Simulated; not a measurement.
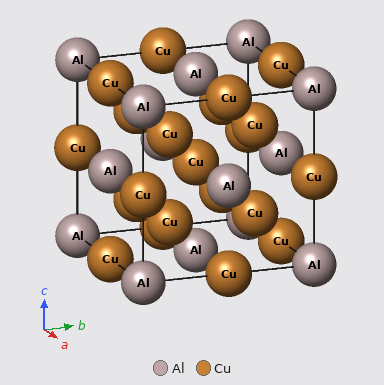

A spheres-only rendering, viewed slightly off an axis. Atoms at the boundary of the conventional unit cell (the box) are drawn once for each face, edge or corner they touch.

AlCu₃, D0₃ (BiF₃ or Fe₃Al type), space group Fm-3m (No. 225), a = 5.854 Å, b = 5.854 Å, c = 5.854 Å, α = 90.00°, β = 90.00°, γ = 90.00°. The starting point was a structure listed in the Materials Project. Earlier steps of the study may have refined or changed the cell and positions. The program was used for an electronic-structure calculation on it.

This one geometry was computed with an electronic-structure code (DFT, plane waves, PAW) at three levels of theory: PBE, r2SCAN and LDA.

Which level gives the highest pressure at this volume, and what does that say about its equilibrium volume?

Highest: PBE (0.0 GPa), which points to the largest equilibrium volume. Lowest, with the smallest volume: LDA (-11.1 GPa). Levels within 0.5 GPa of each other can't be told apart.

How does the band gap change with the level of theory?

All levels give a metal.

Collect the results in a table.

| level | cutoff (eV) | k-mesh of the run's cell | gap (eV) | pressure (GPa) |
| --- | --- | --- | --- | --- |
| PBE | 420 | 12×12×12 | metal | 0.0 |
| r2SCAN | 500 | 12×12×12 | metal | -5.2 |
| LDA | 420 | 12×12×12 | metal | -11.1 |

Gaps are taken on the k-mesh, the band path or extra points of each run.

Wall-clock times with 4 atoms in the input: LDA single point, 65 s on one thread of Intel Xeon at 2.7 GHz; PBE single point, 68 s on one thread of Intel Xeon Platinum 8259CL (Skylake/Cascade Lake); r2SCAN single point, 1.9 min on one thread of Intel Xeon at 2.7 GHz. Each time covers all that its run computed. The hosts were shared, so the times are rough. The program was a development build.
